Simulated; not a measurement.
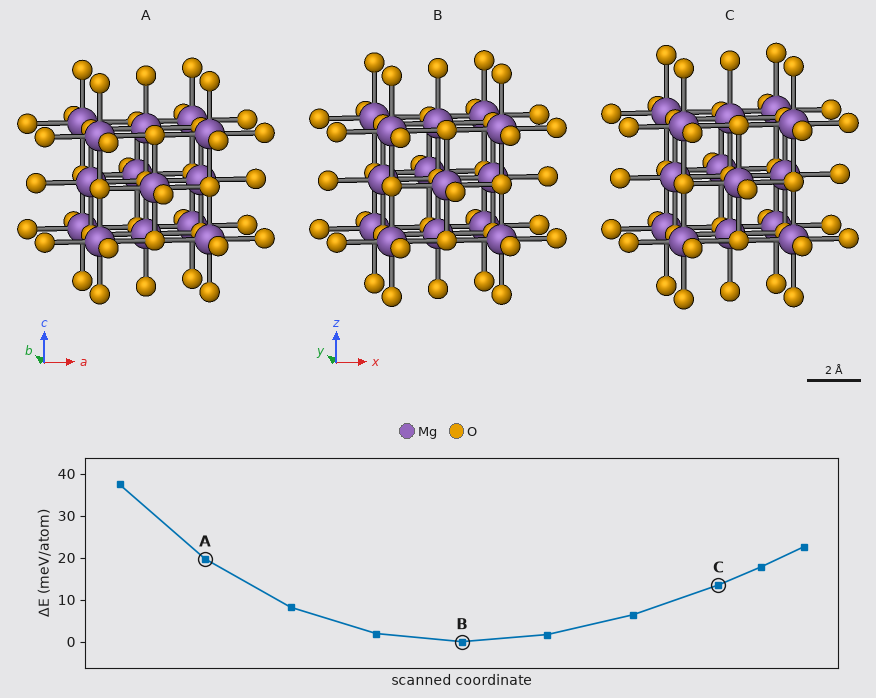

A scan of crystalline MgO (Fm-3m) along one coordinate. x, y and z are the Cartesian axes of the input. Style: ball-and-stick. Shown: the conventional cell (4 times the calculation's cell), along the b axis, with a slight tilt. Lengths and directions refer to the drawn axes.

The calculation used DFT PBE, scalar-relativistic, plane waves, PAW. Set-up: plane-wave cutoff 420 eV; k-point mesh 10 × 10 × 10; occupations gaussian; smearing width 0.05 eV; no spin polarisation. Energies (free energies at the smearing named) are counted from the relaxed crystal.

Q: Which coordinate changes from frame to frame?

A: The cell is strained along z alone, with the atoms kept at their fractional coordinates. In the frames the strain is −0.045 (A), 0.00 (B), 0.045 (C). Of the computed points the lowest is at the strain 0.00, 0.0 meV/atom. At the ends of the scan the energy is 37.4 meV/atom (−0.06) and 22.6 meV/atom (0.06). The curvature at zero strain, (1/V) d²E/dε², is about 270 GPa; it is C₃₃ with clamped ions. The distortion takes the space group from Fm-3m to I4/mmm. At the strain −0.06 the cell of the drawing goes c 4.254 → 3.999 Å.

Run times: 10 of the runs behind this (PBE single point; inputs of 2 atoms) needed 1.8 to 3 s of wall time each (median 2.3 s), on one thread of Arm Neoverse N1. Launch command: `dft run input.yaml --threads 1 --pin off --max-ram 2560MiB --backend cpu --events-out ev --progress --plain --runs-dir out`. The hosts were shared with other jobs. The program was a development build.
